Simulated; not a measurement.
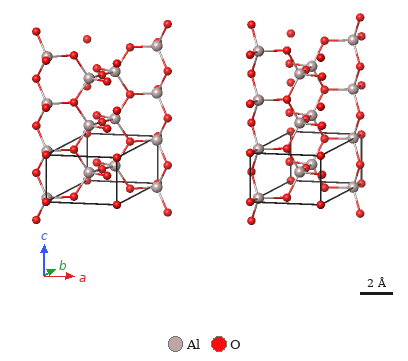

Two geometries of solid Al2O3 (set up in Pnnm), drawn at one scale. One is the start of a relaxation, the other its converged end. The picture is a ball-and-stick view of the cell of the calculation, repeated 1 × 1 × 3 with one cell outlined, seen slightly off an axis.

Level of theory: Kohn-Sham DFT of a periodic cell, r2SCAN, built-in PAW. Set-up: plane-wave cutoff 500 eV; k-point mesh 6 × 3 × 9; occupations fermi-dirac; smearing width 0.05 eV; no spin polarisation; cell and atoms relaxed; force threshold 0.01 eV/Å; at most 40 steps.

Question: Which geometry has the lower energy?

Answer: The left one is the relaxed one. The run lets cell and atoms move. Over 9 accepted moves (10 points after the start) the energy falls by 0.247 eV per cell of the calculation. Largest force component: 0.21 eV/Å at the start, 0.0081 eV/Å at the end. The pressure goes from −4.14 to 0.01 GPa. The SCF was repeated once at an unchanged geometry on a basis and grid sized afresh for the cell, which shifted the energy by 1.9 meV per cell of the calculation at most. The largest moves relative to the cell, 0.70 Å, are those of O atoms. Largest moves by element: O 0.70 Å, Al 0.48 Å. The volume changes by −3.2 %, with a 4.614 → 4.627 Å (+0.3 %), b 9.563 → 9.609 Å (+0.5 %), c 3.120 → 2.996 Å (−4.0 %). Some distances before and after: Al–O 1.823 → 1.794 Å, Al–O 1.679 → 1.673 Å. Bond angles that change, for instance: O–Al–O 116.8° → 111.7°, Al–O–Al 118.6° → 123.3°, O–Al–O 117.7° → 113.3°. The space group stays Pnnm (No. 58). Cost: 95 s on 4 threads of Arm Neoverse V1, on a shared host, peak memory 0.79 GiB.
